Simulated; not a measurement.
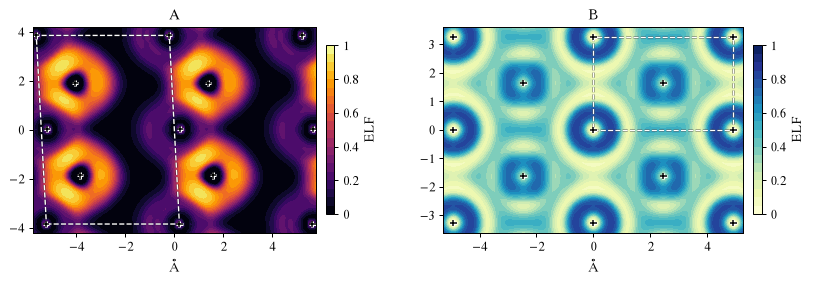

The ELF of 2 systems, each on a plane through atoms (crosses mark nuclei in the plane).

All numbers below come from DFT r2SCAN, scalar-relativistic, plane waves, PAW.

System 1: ZrOs, the (100) plane of the conventional cell. Space group Cmmm; changed on purpose from its base cell (strain +0.1312 x Voigt [0, 0, 0, 0, 0, 1], atoms carried along); computed pressure about 5 GPa in this cell; computed without spin polarisation.

```
CELL_PARAMETERS angstrom
3.04895 -3.04895 0.00000
3.47705 3.47705 0.00000
0.00000 0.00000 3.26300
ATOMIC_POSITIONS crystal
Zr 0.50000 0.00000 0.50000
Zr 0.00000 0.50000 0.50000
Os 0.00000 0.00000 0.00000
Os 0.50000 0.50000 0.00000
```

System 2: GaP, the (101̄) plane of the conventional cell. Space group P1; changed on purpose from its base cell (all atoms moved at random (sigma 0.06 A a component), cell strained at random (sigma 0.03)); not relaxed (largest force 2.0 eV/Å).

### Match each panel to its system.

Panel A is system 2, GaP: the plane holds Ga and P. Ga–P (2.21 Å): the ELF peaks at about 0.90 between the atoms, as expected for a covalent bond. Panel B is system 1, ZrOs: the plane holds Zr and Os. Zr–Os (2.95 Å): the ELF is about 0.30 at the midpoint: no shared electron pair shows on this line.

Of two timed runs behind this (r2SCAN single point; inputs of 2 to 8 atoms), the shorter took 38 s of wall time and the longer 89 s, on 1 to 2 threads of Arm Neoverse V2. Launch command of the longer: `dft run input.yaml --threads 2 --pin off --max-ram 5120MiB --backend cpu --events-out ev --progress --plain --runs-dir out`. The hosts were shared with other jobs. The program was a development build.
